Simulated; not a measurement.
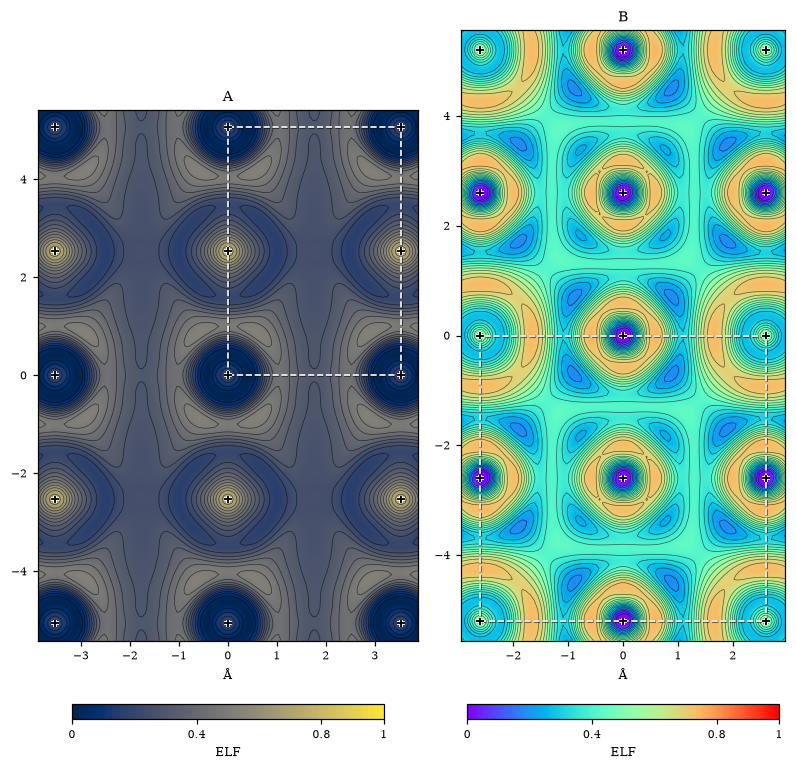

The ELF of 2 systems, each on a plane through atoms (crosses mark nuclei in the plane).

Theory: DFT PBE, scalar-relativistic, plane waves, PAW.

System 1: SiW$_{3}$, the (010) plane of the conventional cell. Space group Im-3m; a cell that goes back to a database of computed crystals (as listed there, or changed since), not necessarily the ambient phase.

```
Si W
1.0
     5.20753    0.00000    0.00000
     0.00000    5.20753    0.00000
     0.00000    0.00000    5.20753
Si W
2 6
Direct
  0.00000 0.00000 0.00000
  0.50000 0.50000 0.50000
  0.00000 0.00000 0.50000
  0.50000 0.50000 0.00000
  0.00000 0.50000 0.00000
  0.50000 0.00000 0.50000
  0.50000 0.00000 0.00000
  0.00000 0.50000 0.50000
```

System 2: AlNi$_{3}$, the (11̄0) plane of the conventional cell. Space group P4/mmm; a structure from a database of computed crystals, not necessarily the ambient phase; changed on purpose from its base cell (uniaxial strain along a, b, c and atoms relaxed: -1.0 %); spin-polarised.

**Which map belongs to which system?**

Panel A is system 2, AlNi$_{3}$: the plane holds Al and Ni. Al–Ni (2.53 Å): the ELF is about 0.40 at the midpoint. Panel B is system 1, SiW$_{3}$: the plane holds Si and W. Si–W (2.60 Å): the ELF peaks at about 0.75 in the valence shell of Si, 0.9 Å from its nucleus, and is about 0.45 at the midpoint.

Timing: of two timed runs behind this (PBE cell relaxation; inputs of 4 atoms), the shorter took 16 s of wall time and the longer 3.1 min, on 1 to 2 threads of virtual AMD Turin (Zen 5). Launch command of the longer: `dft run input.yaml --threads 1 --pin off --max-ram 2560MiB --backend cpu --events-out ev --progress --plain --runs-dir out`. The hosts were shared, so the times are rough. The program was a development build.
